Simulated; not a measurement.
System: fcc Rh, space group Fm-3m, 1 atom in the primitive cell.

```
Rh
1.0
     0.00000    1.89785    1.89785
     1.89785    0.00000    1.89785
     1.89785    1.89785    0.00000
Rh
1
Direct
  0.00000 0.00000 0.00000
```

r2SCAN, all-electron LAPW, no spin polarisation, no spin-orbit coupling, 12×12×12 k mesh, Fermi-Dirac smearing of 0.05 eV.

What does the calculation give for the electronic structure? The path is Γ–X–W–K–Γ–L–U–W.

A metal: 4 bands cross the Fermi level along this path. Bands cross the Fermi level on Γ–X, X–W, K–Γ, Γ–L and L–U, and not on W–K and U–W. At L the nearest levels lie 3.33 eV below and 0.57 eV above the Fermi level.

Bands are joined in order of energy, so crossings between the computed points show as kinks or gaps.

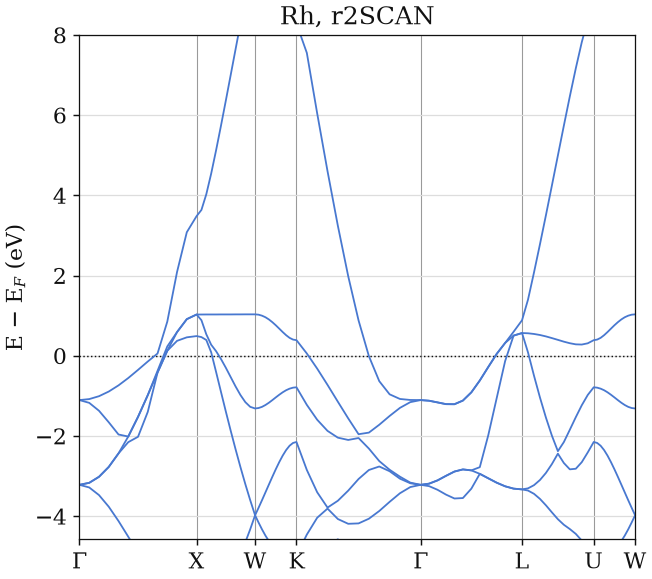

Band structure. Energies are counted from the Fermi level. The path runs straight from each named point to the next.

Timing: the r2SCAN band structure behind this took 5.7 s (wall time) on one thread of Intel Xeon 6975P-C (Granite Rapids), with a peak memory of 0.36 GiB. The host was shared with other jobs. The program was a development build.
